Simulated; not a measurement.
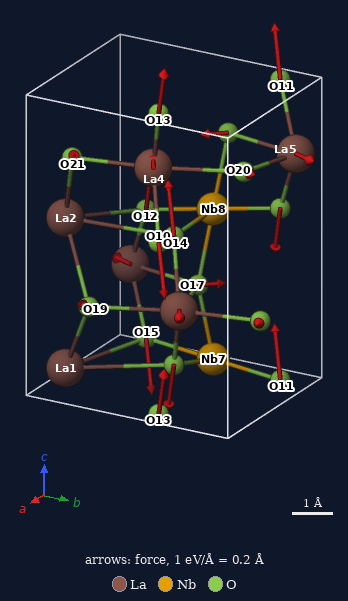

Starting geometry of a crystal of La$_{3}$NbO$_{7}$ (set up in Cmcm) with the computed forces as red arrows. The picture is a ball-and-stick view of the cell of the calculation (origin shifted), seen slightly off an axis.

These are results of DFT, r2SCAN, plane-wave PAW, default files, scalar-relativistic, not measurements. Set-up: plane-wave cutoff 500 eV; k-point mesh 4 × 4 × 3; occupations fermi dirac; smearing width 0.01 eV; no spin polarisation; atoms relaxed in a fixed cell; force threshold 0.02 eV/Å; at most 60 steps.

Q: Is this structure relaxed? If not, where do the atoms go?

A: It isn't relaxed: the largest force vector, on O atoms, is 7.40 eV/Å. The final displacements follow the starting forces only in part (cosine between the two patterns 0.81). The energy falls by 12.356 eV per cell of the calculation in 5 accepted moves (6 points after the start). Largest force component: 6.7 eV/Å at the start, 0.0046 eV/Å at the end. 1 step only repeated the SCF at the same geometry. The largest moves, 0.55 Å, are those of O atoms. By element the largest moves are O 0.55 Å, La 0.03 Å. Nb stays in place. The cell doesn't change. Some distances before and after: La–O 1.982 → 2.483 Å, La–O 2.905 → 2.518 Å, La–O 2.492 → 2.432 Å, La–O 2.293 → 2.353 Å. Bond angles that change, for instance: La–O–Nb 123.5° → 103.8°, O–Nb–O 105.7° → 92.7°, O–Nb–O 74.3° → 87.3°. The space group stays Cmcm (No. 63).

Cost: the run behind this (22 atoms in its input) took 1.8 min of wall time on 4 threads of Arm Neoverse V2, with a peak memory of 2.4 GiB. Launch command: `dft run input.yaml --threads 4 --pin off --max-ram 8192MiB --backend cpu --events-out ev --progress --plain --runs-dir out`. The host was shared with other jobs. The program was a development build.
